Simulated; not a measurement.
Consider this structure.

```
Mg Se
1.0
     5.45100    0.00000    0.00000
     0.00000    5.45100    0.00000
    -2.72550    0.00000    2.72550
Mg Se
2 2
Direct
  0.00000 0.00000 0.00000
  0.50000 0.50000 0.00000
  0.41745 0.00000 0.94496
  0.91745 0.50000 0.94496
```

Q: Summarise the structure in words.

A: Its composition is MgSe. Space group Cm (No. 8), lattice base-centred monoclinic. With Z = 2, the cell contains 2 Mg, 2 Se.

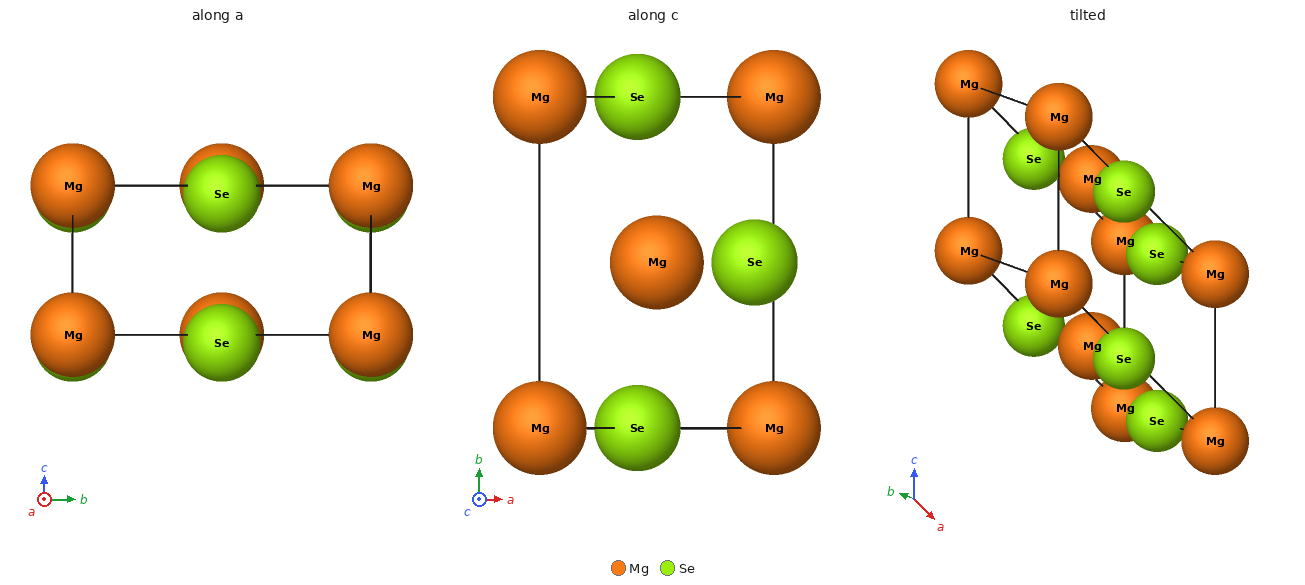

Spheres-only representation of a periodic structure, projected along the a axis, along the c axis and slightly off an axis. Lines trace the edges of the conventional unit cell.

The structure comes from a structure as deposited in the Crystallography Open Database. The cell was then strained or its atoms displaced on purpose. The program was used for an electronic-structure calculation on it.

At this level of theory the cell isn't at rest (force components up to 1.0 eV/Å), so its distances can differ from those at equilibrium, the more so the softer the solid.

A run of the LDA single point behind this (2 atoms in its input) took 8.3 s (wall time) on one thread (processor not recorded). The program was a development build.
